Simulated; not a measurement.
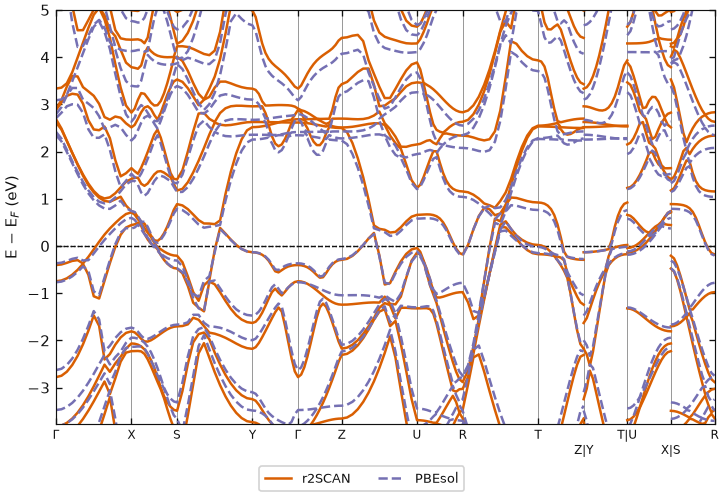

Band structures of TiAl3, space group Pmm2, 4 atoms in the cell (a = 2.84 Å, b = 4.68 Å, c = 4.90 Å, α = 90.00°, β = 90.00°, γ = 90.00°), by two methods on the same cell. Each is counted from its own Fermi level.

> What changes from one method to the other?

Both give a metal. Levels within 1 eV of the Fermi level differ by 0.06 eV on average and by 0.20 eV at most (at R). Filled levels 1 to 5 eV under it lie 0.18 eV deeper on average in r2SCAN than in PBEsol.

Settings. r2SCAN: built-in PAW, no spin polarisation, no spin-orbit coupling, 5×3×3 k mesh, 500 eV cutoff, Fermi-Dirac smearing of 0.05 eV. PBEsol: built-in PAW, no spin polarisation, no spin-orbit coupling, 9×6×6 k mesh, 420 eV cutoff, Fermi-Dirac smearing of 0.05 eV.

In reduced coordinates of the cell that was run, X is (0.5, 0, 0), S is (0.5, 0.5, 0), Y is (0, 0.5, 0), Z is (0, 0, 0.5), U is (0.5, 0, 0.5), R is (0.5, 0.5, 0.5) and T is (0, 0.5, 0.5). The PAW data sets were made with another functional. The cell comes from a database of computed structures, and whether it is the stable form of this composition wasn't checked. r2SCAN: the k mesh is coarse, so the values aren't converged.

Wall time of the runs with 4 atoms in the input: r2SCAN band structure, 20 s; PBEsol band structure, 23 s. They ran on 2 threads of Arm Neoverse N1. Launch command: `dft run input.yaml --threads 2 --pin off --max-ram 5632MiB --backend cpu --events-out ev --progress --plain --runs-dir out`. Each time covers all that its run computed. The hosts were shared, and the program was a development build.
